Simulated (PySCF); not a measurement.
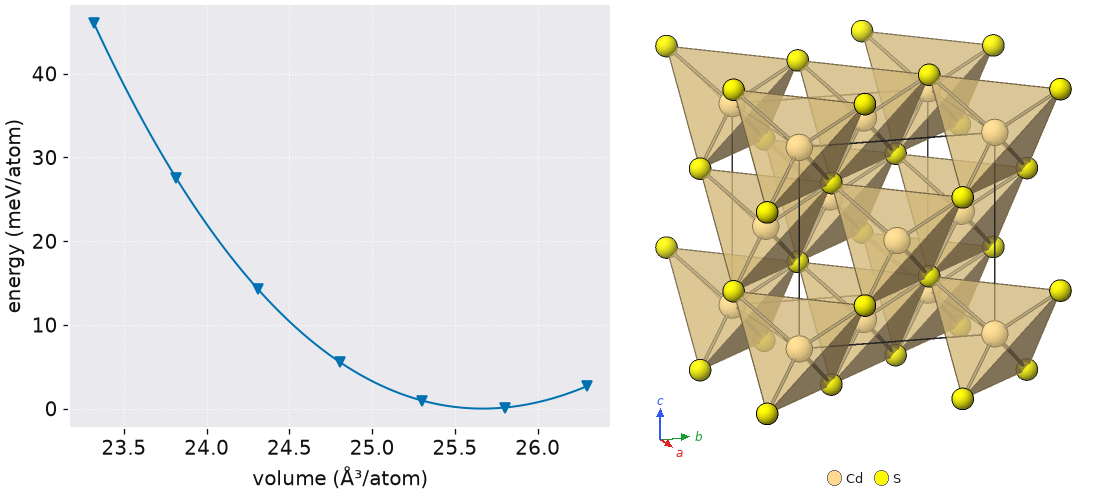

Method: periodic DFT in Gaussian orbitals, no spin polarisation; energies at scaled volumes of the given cell, shape and fractions fixed, counted from the fit's minimum, third-order Birch-Murnaghan fit (PySCF 2.14.0). Level: PBEsol.

k mesh 3×3×3; occupations Fermi–Dirac; smearing width 0.05 eV; potentials DZVP MOLOPT SR/GTH PBE; density cutoff 78 Ha; program settings basis Cd DZVP-MOLOPT-SR-GTH-q12, basis S DZVP-MOLOPT-SR-GTH-q6.

Cell as given: a = 4.125 Å, b = 4.125 Å, c = 4.125 Å, α = 60.00°, β = 60.00°, γ = 60.00°; 2 atoms.

Energy against volume for CdS, space group F-43m (No. 216). The conventional cell is drawn beside the plot.

A third-order Birch–Murnaghan fit gives V0 = 25.67 Å³/atom, B0 = 57.8 GPa and B′ = 4.4. The energy is 46.01 meV/atom at volume 23.32 Å³/atom and 2.66 meV/atom at 26.30 Å³/atom; the lowest computed point is at volume 25.80 Å³/atom (0.12 meV/atom).

Keep in mind: coarse k mesh.

Run time: the PySCF run behind this (2 atoms in its input) took 29 min on 4 threads of Intel Xeon at 2.5 GHz (Skylake/Cascade Lake). The host was shared with other jobs, which can slow a run.
